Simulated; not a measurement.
System: SnO, space group P4/nmm (No. 129).

Structure:
```
CELL_PARAMETERS angstrom
3.81370 0.00000 0.00000
0.00000 3.81370 0.00000
0.00000 0.00000 4.88691
ATOMIC_POSITIONS crystal
Sn 0.50000 0.00000 0.76463
Sn 0.00000 0.50000 0.23537
O 0.00000 0.00000 0.00000
O 0.50000 0.50000 0.00000
```

Method: plane-wave DFT, no spin polarisation; energies at scaled volumes of the given cell, shape and fractions fixed, counted from the fit's minimum, third-order Birch-Murnaghan fit. Level: PBE with D4.

k mesh 7×7×6; occupations Fermi–Dirac; smearing width 0.05 eV; potentials built-in PAW; wave cutoff 420 eV; density cutoff 1680 eV.

Predict the energy and pressure against volume. The volume takes the values 16.70, 17.06, 17.41, 17.77, 18.12, 18.48, 18.84 Å³/atom.

A third-order Birch–Murnaghan fit gives V0 = 18.03 Å³/atom, B0 = 89.1 GPa and B′ = 4.3. The energy is 31.33 meV/atom at volume 16.70 Å³/atom and 9.15 meV/atom at 18.84 Å³/atom; the lowest computed point is at volume 18.12 Å³/atom (0.11 meV/atom), and no other minimum shows. The pressure falls from 8.08 GPa at volume 16.70 Å³/atom to −3.52 GPa at 18.84 Å³/atom, and changes sign near 18.04 Å³/atom.

```
volume (Å³/atom)  energy (meV/atom)  pressure (GPa)
           16.70              31.33            8.08
           17.06              16.22            5.60
           17.41               6.33            3.37
           17.77               1.11            1.36
           18.12               0.11           -0.45
           18.48               2.95           -2.07
           18.84               9.15           -3.52
```

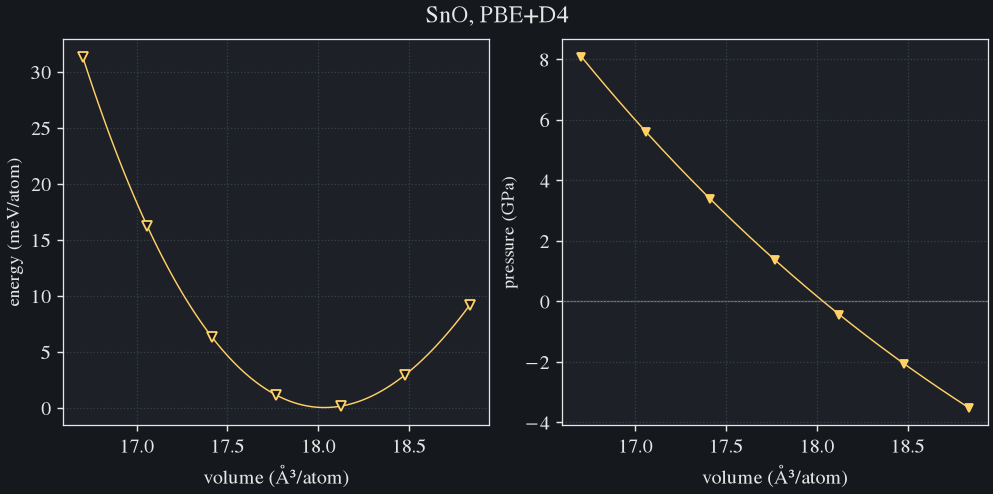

Caveats: shape and atomic fractions are frozen while scaling, which makes layered, chain and framework solids too stiff.

Cost: the PBE+D4 equation of state behind this (4 atoms in its input) took 58 s of wall time on 2 threads of Intel Xeon at 2.5 GHz (Skylake/Cascade Lake). The host was shared, and the program was a development build.
